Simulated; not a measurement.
**What a change does: single-point calculation on GaAs**

System: GaAs (24 atoms in the cell).
Method of the first run: DFT PBE, scalar-relativistic, plane waves, PAW, no spin polarisation.

The structure derives from a Materials Project entry. Text and figures count atoms from 1; the logs count them from 0 in places.

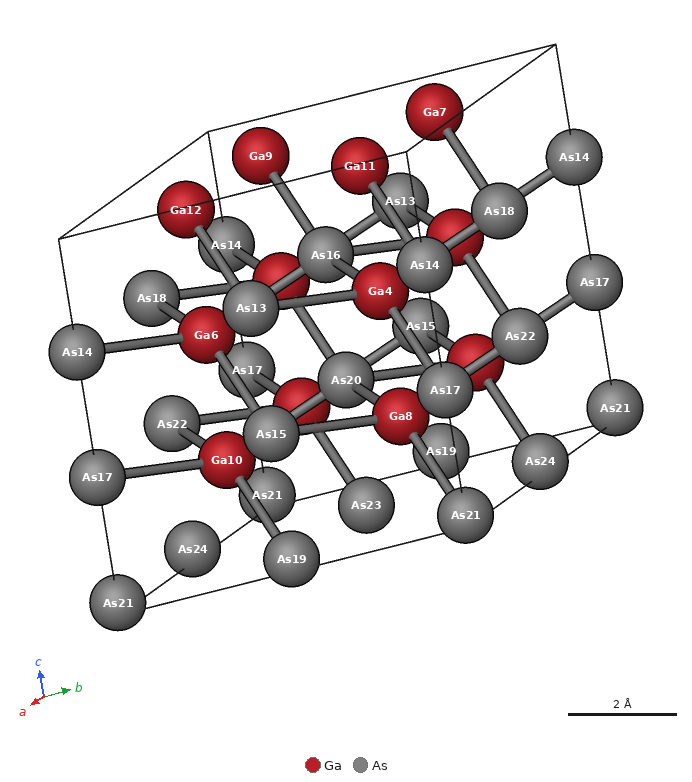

**Figure 1.** The structure (ball-and-stick view of the cell of the calculation, seen slightly off an axis; atoms are numbered from 1 in the order of the input). An atom can appear more than once, as a periodic image.

## The input, the first run
```yaml
crystal:
  lattice:
    - [-5.1599664533, -5.1574913719, -2.9004562744]
    - [-5.1599664533, 5.1574913719, -2.9004562744]
    - [0.0, 0.0, -8.7013688231]
  atoms:
    - { symbol: Ga, position: [0.25, 0.75, 0.6158020775] }
    - { symbol: Ga, position: [0.25, 0.25, 0.6158020775] }
    - { symbol: Ga, position: [0.25, 0.75, 0.2824687442] }
    - { symbol: Ga, position: [0.75, 0.75, 0.6158020775] }
    - { symbol: Ga, position: [0.25, 0.25, 0.2824687442] }
    - { symbol: Ga, position: [0.75, 0.25, 0.6158020775] }
    - { symbol: Ga, position: [0.25, 0.75, 0.9491354109] }
    - { symbol: Ga, position: [0.75, 0.75, 0.2824687442] }
    - { symbol: Ga, position: [0.25, 0.25, 0.9491354109] }
    - { symbol: Ga, position: [0.75, 0.25, 0.2824687442] }
    - { symbol: Ga, position: [0.75, 0.75, 0.9491354109] }
    - { symbol: Ga, position: [0.75, 0.25, 0.9491354109] }
    - { symbol: As, position: [0.0, 0.5, 0.6993715891] }
    - { symbol: As, position: [0.0, 0.0, 0.6993715891] }
    - { symbol: As, position: [0.0, 0.5, 0.3660382558] }
    - { symbol: As, position: [0.5, 0.5, 0.6993715891] }
    - { symbol: As, position: [0.0, 0.0, 0.3660382558] }
    - { symbol: As, position: [0.5, 0.0, 0.6993715891] }
    - { symbol: As, position: [0.0, 0.5, 0.0327049225] }
    - { symbol: As, position: [0.5, 0.5, 0.3660382558] }
    - { symbol: As, position: [0.0, 0.0, 0.0327049225] }
    - { symbol: As, position: [0.5, 0.0, 0.3660382558] }
    - { symbol: As, position: [0.5, 0.5, 0.0327049225] }
    - { symbol: As, position: [0.5, 0.0, 0.0327049225] }
basis:
  ecutwfc: 420
kpoints:
  mp_grid: { grid: [2, 2, 2], shift: [0.5, 0.5, 0.5] }
hamiltonian:
  xc: pbe
scf:
  occupations: { method: fermi_dirac, width: 0.05 }
output:
  forces: true
  stress: true
  eigenvalues: true
```

Launched with:
```bash
dft run input.yaml --threads 4 --pin off --max-ram 9216MiB --backend cpu --events-out ev --progress --plain --runs-dir out
```

Hardware: 4 threads of Intel Xeon @ 2.70GHz, 189 GiB of memory available, shared host.

## Output, shortened to warnings, some set-up lines, iterations and results (the first run)
```
Basis set: ecut = 420 eV, 9041 PW (Γ), exchange–correlation on 108×108×120 points (8 copies of the dense FFT grid, shifted against one another)
Symmetry: 24 space group operations
k-points: 3 of 8 (time reversal used)
Initial density: superposition of atomic densities (neutral atoms: chi_scale 0, normalization atom), corrected by the library's trained network
[...]
SCF iter   1: F=—  HF=-103670.065500 eV  |F-HF|=—  |Δ(HF+E_count)|=         —  Δρ=3.92e-3  dr2=1.03e-1  ethr=1.77e-3  ⟨swp⟩=5.7  Hψ=2113  notcnv=0  defer=5
SCF iter   2: F=—  HF=-103670.037080 eV  |F-HF|=—  |Δ(HF+E_count)|=   2.84e-2  Δρ=2.50e-3  dr2=4.36e-2  ethr=3.06e-5  ⟨swp⟩=1.0  Hψ=699  notcnv=0  defer=26
SCF iter   3: F=—  HF=-103670.023558 eV  |F-HF|=—  |Δ(HF+E_count)|=   1.35e-2  Δρ=5.07e-4  dr2=1.15e-3  ethr=1.30e-5  ⟨swp⟩=2.0  Hψ=690  notcnv=0  defer=26
SCF iter   4: F=—  HF=-103670.022904 eV  |F-HF|=—  |Δ(HF+E_count)|=   6.54e-4  Δρ=2.67e-4  dr2=2.53e-4  ethr=3.43e-7  ⟨swp⟩=2.0  Hψ=1041  notcnv=0  defer=26
SCF iter   5: F=—  HF=-103670.022928 eV  |F-HF|=—  |Δ(HF+E_count)|=   2.32e-5  Δρ=8.90e-5  dr2=3.35e-5  ethr=7.53e-8  ⟨swp⟩=2.0  Hψ=860  notcnv=0  defer=26
SCF iter   6: F=—  HF=-103670.022815 eV  |F-HF|=—  |Δ(HF+E_count)|=   1.13e-4  Δρ=3.48e-5  dr2=3.91e-6  ethr=9.98e-9  ⟨swp⟩=2.0  Hψ=1040  notcnv=0  defer=26
SCF iter   7: F=—  HF=-103670.022814 eV  |F-HF|=—  |Δ(HF+E_count)|=   1.29e-6  Δρ=1.08e-5  dr2=3.83e-7  ethr=1.16e-9  ⟨swp⟩=2.0  Hψ=1040  notcnv=0  defer=26
SCF iter   8: F=-103670.022814 eV  HF=-103670.022814 eV  |F-HF|=2.20e-8  |Δ(HF+E_count)|=   2.37e-7  Δρ=3.01e-6  dr2=3.37e-8  ethr=2.98e-11  ⟨swp⟩=9.0  Hψ=3022  notcnv=0
SCF 1 converged in 8 iterations: F = -103670.022814 eV  dr2 = 3.37e-8
SCF converged after 8 iterations
Free energy (F): -103670.022814 eV
Harris-Foulkes:  -103670.022814 eV  (|F-HF|=2.20e-8)
Internal energy: -103669.910580 eV  (E = F + TS)
E sigma→0 (E₀):  -103669.966697 eV
Entropy (-TS):   -0.112234 eV (-4.676 meV/atom)
Fermi energy:    10.362702 eV
--- Per-component energies (eV) ---
  E_band       = -3021.192657
  E_kinetic    = 2607.085956
  E_local      = -40059.031520  (includes V_loc(G=0)·N_el)
  E_nonlocal   = -2965.380739
  E_hartree    = 20577.831705
  E_xc         = -1779.078973
  E_vxc        = -1644.632223  (∫ρ·V_xc dr)
  E_paw        = -45866.532497  (= ΣΔE_a)
  E_vpaw       = -2114.925869  (= ΣTr[D̂ρ^β])
  E_aug_tail   = -0.001293  (compensation charges beyond the density's cutoff)
  E_ewald      = -36184.803219
  E_smearing   = -0.112234  (= −TS)
  E_closure    = 0.000000  (closes the sum)
  Σ components = -103670.022814   (vs F -103670.022814, Δ=0.00e0)
--- Forces (eV/Å), atoms counted from 1 ---
  atom   1  Ga    -0.04074680    -0.00000000    -0.06673808
  atom   2  Ga    -0.04074680     0.00000000    -0.06673808
  atom   3  Ga    -0.04074680    -0.00000000    -0.06673808
  atom   4  Ga    -0.04074680     0.00000000    -0.06673808
  atom   5  Ga    -0.04074680    -0.00000000    -0.06673808
  atom   6  Ga    -0.04074680     0.00000000    -0.06673808
  atom   7  Ga    -0.04074680    -0.00000000    -0.06673808
  atom   8  Ga    -0.04074680    -0.00000000    -0.06673808
  atom   9  Ga    -0.04074680    -0.00000000    -0.06673808
  atom  10  Ga    -0.04074680     0.00000000    -0.06673808
  atom  11  Ga    -0.04074680    -0.00000000    -0.06673808
  atom  12  Ga    -0.04074680    -0.00000000    -0.06673808
  atom  13  As     0.04074673    -0.00000000     0.06673768
  atom  14  As     0.04074673    -0.00000000     0.06673768
  atom  15  As     0.04074673    -0.00000000     0.06673768
  atom  16  As     0.04074673    -0.00000000     0.06673768
  atom  17  As     0.04074673    -0.00000000     0.06673768
  atom  18  As     0.04074673    -0.00000000     0.06673768
  atom  19  As     0.04074673    -0.00000000     0.06673768
  atom  20  As     0.04074673    -0.00000000     0.06673768
  atom  21  As     0.04074673    -0.00000000     0.06673768
  atom  22  As     0.04074673    -0.00000000     0.06673768
  atom  23  As     0.04074673    -0.00000000     0.06673768
  atom  24  As     0.04074673    -0.00000000     0.06673768
  max |Σ_I F_I| component: 4.72e-6 eV/Å
--- Stress (GPa, compression-positive) ---
       -2.250583       0.000000      -0.812283
        0.000000      -3.943453      -0.000000
       -0.812283      -0.000000       5.343129
  P = ⅓ Tr σ = -0.2836 GPa (-2.836 kbar)
```

The second run used a changed input.

## The two runs side by side

```tsv
quantity	the first run	the second run
outcome	converged	converged
free energy per atom (eV)	−4319.5843	−4319.6083
energy per atom, smearing taken to zero (eV)	−4319.5819	−4319.5848
gap on the mesh (eV)	0.00	0.00
pressure (GPa)	−0.28	−0.07
largest force (eV/Å)	0.078	0.021
SCF iterations	8	8
irreducible k-points	3	3
plane waves at Γ	9041	9041
wall time (shared host)	8.6 s	11 s
```

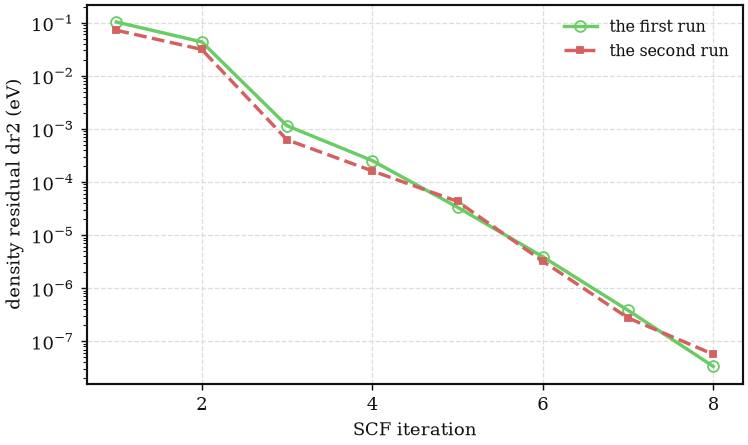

**Figure 2.** Convergence of the two runs: density residual dr2 against the SCF iteration. The first run takes 8 iterations in all, and the second run takes 8.

Which change of the input explains these differences?

The change (lines with − go, lines with + come):
```diff
-  occupations: { method: fermi_dirac, width: 0.05 }
+  occupations: { method: fermi_dirac, width: 0.1896 }
```

The energy of the second run (smearing taken to zero) is 2.8 meV per atom lower, which measures how much it depends on this numerical setting. The pressure goes from −0.28 to −0.07 GPa. The largest force goes from 0.078 to 0.021 eV/Å. The free energy holds the term −TS of the smearing, so it falls as the width grows. The number of SCF iterations is the same.

## Output, shortened to warnings, some set-up lines, iterations and results (the second run)
```
Basis set: ecut = 420 eV, 9041 PW (Γ), exchange–correlation on 108×108×120 points (8 copies of the dense FFT grid, shifted against one another)
Symmetry: 24 space group operations
k-points: 3 of 8 (time reversal used)
Initial density: superposition of atomic densities (neutral atoms: chi_scale 0, normalization atom), corrected by the library's trained network
[...]
SCF iter   1: F=—  HF=-103670.630257 eV  |F-HF|=—  |Δ(HF+E_count)|=         —  Δρ=3.62e-3  dr2=7.21e-2  ethr=1.77e-3  ⟨swp⟩=5.0  Hψ=2133  notcnv=0  defer=1
SCF iter   2: F=—  HF=-103670.609016 eV  |F-HF|=—  |Δ(HF+E_count)|=   2.12e-2  Δρ=2.31e-3  dr2=3.14e-2  ethr=2.15e-5  ⟨swp⟩=1.0  Hψ=723  notcnv=0  defer=1
SCF iter   3: F=—  HF=-103670.599805 eV  |F-HF|=—  |Δ(HF+E_count)|=   9.21e-3  Δρ=4.92e-4  dr2=6.25e-4  ethr=9.36e-6  ⟨swp⟩=2.0  Hψ=760  notcnv=0  defer=1
SCF iter   4: F=—  HF=-103670.599188 eV  |F-HF|=—  |Δ(HF+E_count)|=   6.17e-4  Δρ=2.19e-4  dr2=1.62e-4  ethr=1.86e-7  ⟨swp⟩=2.0  Hψ=1116  notcnv=0  defer=1
SCF iter   5: F=—  HF=-103670.599205 eV  |F-HF|=—  |Δ(HF+E_count)|=   1.70e-5  Δρ=1.18e-4  dr2=4.31e-5  ethr=4.81e-8  ⟨swp⟩=2.0  Hψ=791  notcnv=0  defer=1
SCF iter   6: F=—  HF=-103670.599121 eV  |F-HF|=—  |Δ(HF+E_count)|=   8.33e-5  Δρ=2.84e-5  dr2=3.22e-6  ethr=1.28e-8  ⟨swp⟩=2.0  Hψ=1117  notcnv=0  defer=1
SCF iter   7: F=—  HF=-103670.599117 eV  |F-HF|=—  |Δ(HF+E_count)|=   3.85e-6  Δρ=9.65e-6  dr2=2.76e-7  ethr=9.58e-10  ⟨swp⟩=2.0  Hψ=1119  notcnv=0  defer=1
SCF iter   8: F=-103670.599118 eV  HF=-103670.599118 eV  |F-HF|=5.19e-8  |Δ(HF+E_count)|=   3.93e-7  Δρ=4.76e-6  dr2=5.69e-8  ethr=2.98e-11  ⟨swp⟩=8.3  Hψ=2622  notcnv=0
SCF 1 converged in 8 iterations: F = -103670.599118 eV  dr2 = 5.69e-8
SCF converged after 8 iterations
Free energy (F): -103670.599118 eV
Harris-Foulkes:  -103670.599118 eV  (|F-HF|=5.19e-8)
Internal energy: -103669.470289 eV  (E = F + TS)
E sigma→0 (E₀):  -103670.034704 eV
Entropy (-TS):   -1.128828 eV (-47.035 meV/atom)
Fermi energy:    10.454523 eV
--- Per-component energies (eV) ---
  E_band       = -3021.336583
  E_kinetic    = 2607.564847
  E_local      = -40057.451039  (includes V_loc(G=0)·N_el)
  E_nonlocal   = -2966.507701
  E_hartree    = 20576.104428
  E_xc         = -1779.508724
  E_vxc        = -1645.112495  (∫ρ·V_xc dr)
  E_paw        = -45864.867588  (= ΣΔE_a)
  E_vpaw       = -2112.083616  (= ΣTr[D̂ρ^β])
  E_aug_tail   = -0.001293  (compensation charges beyond the density's cutoff)
  E_ewald      = -36184.803219
  E_smearing   = -1.128828  (= −TS)
  E_closure    = -0.000000  (closes the sum)
  Σ components = -103670.599118   (vs F -103670.599118, Δ=0.00e0)
--- Forces (eV/Å), atoms counted from 1 ---
  atom   1  Ga    -0.00926534    -0.00000000    -0.01930875
  atom   2  Ga    -0.00926534    -0.00000000    -0.01930875
  atom   3  Ga    -0.00926534    -0.00000000    -0.01930875
  atom   4  Ga    -0.00926534    -0.00000000    -0.01930875
  atom   5  Ga    -0.00926534    -0.00000000    -0.01930875
  atom   6  Ga    -0.00926534    -0.00000000    -0.01930875
  atom   7  Ga    -0.00926534    -0.00000000    -0.01930875
  atom   8  Ga    -0.00926534    -0.00000000    -0.01930875
  atom   9  Ga    -0.00926534    -0.00000000    -0.01930875
  atom  10  Ga    -0.00926534    -0.00000000    -0.01930875
  atom  11  Ga    -0.00926534    -0.00000000    -0.01930875
  atom  12  Ga    -0.00926534    -0.00000000    -0.01930875
  atom  13  As     0.00926593    -0.00000000     0.01930807
  atom  14  As     0.00926593    -0.00000000     0.01930807
  atom  15  As     0.00926593    -0.00000000     0.01930807
  atom  16  As     0.00926593    -0.00000000     0.01930807
  atom  17  As     0.00926593    -0.00000000     0.01930807
  atom  18  As     0.00926593    -0.00000000     0.01930807
  atom  19  As     0.00926593    -0.00000000     0.01930807
  atom  20  As     0.00926593    -0.00000000     0.01930807
  atom  21  As     0.00926593    -0.00000000     0.01930807
  atom  22  As     0.00926593    -0.00000000     0.01930807
  atom  23  As     0.00926593    -0.00000000     0.01930807
  atom  24  As     0.00926593    -0.00000000     0.01930807
  max |Σ_I F_I| component: 8.21e-6 eV/Å
--- Stress (GPa, compression-positive) ---
       -1.193989       0.000000      -0.849779
        0.000000      -3.898509      -0.000000
       -0.849779      -0.000000       4.881565
  P = ⅓ Tr σ = -0.0703 GPa (-0.703 kbar)
```
